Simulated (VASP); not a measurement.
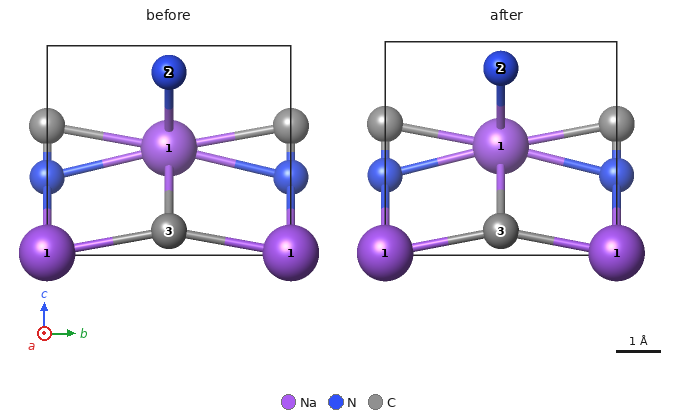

The structure of crystalline NaCN (set up in Imm2) before (left) and after (right) a relaxation, at one scale.

A ball-and-stick model of the conventional cell (2 times the calculation's cell), seen along the a axis. Lengths and directions refer to the drawn axes.

The run lets cell and atoms move.

Computed with Kohn-Sham DFT of a periodic cell, PBE with D2, VASP PAW PBE potentials, recommended in VASP.

The input:
```
ALGO = Normal
EDIFF = 1E-6
EDIFFG = -0.01
ENCUT = 600
GGA = PE
IBRION = 2
ISIF = 3
ISMEAR = -1
IVDW = 1
LASPH = True
LCHARG = False
LREAL = False
LWAVE = False
NELM = 100
NSW = 40
PREC = Accurate
SIGMA = 0.05
```

Run as
```bash
cat potpaw_PBE.64/Na_pv/POTCAR potpaw_PBE.64/N/POTCAR potpaw_PBE.64/C/POTCAR > POTCAR
mpirun -np 1 vasp_std > vasp.out
```

Describe what moved and what it gained.

Answer. The relaxation stopped without meeting its thresholds, so the last structure isn't shown to be converged. The energy falls by 30.7 meV per cell of the calculation in 39 geometry steps. Largest force component: 0.086 eV/Å at the start, 0.04 eV/Å at the end. Pressure: −1.33 GPa at the start and −0.10 GPa at the end. The largest move relative to the cell is that of N2, 0.012 Å along +c. By element the largest moves are N 0.012 Å, C 0.010 Å, Na 0.002 Å. Cell: a 3.686 → 3.574 Å (−3.0 %), b 5.610 → 5.328 Å (−5.0 %), c 4.830 → 4.922 Å (+1.9 %). Volume −6.2 %. Among the contacts that change: Na1–C3 2.850 → 2.712 Å, Na1–N2 2.884 → 2.747 Å, Na1–N2 (another image) 2.537 → 2.530 Å, Na1–C3 (another image) 2.653 → 2.647 Å. Among the angles between lasting bonds that change: Na1–N2–Na1 93.2° → 89.9°, Na1–C3–Na1 88.0° → 84.9°. The space group stays Imm2 (No. 44).

The PBE+D2 cell relaxation behind this (3 atoms in its input) lasted 16 min of wall time on one MPI rank of AMD EPYC 9R45 (Zen 5). The host was shared with other jobs, which can slow a run.
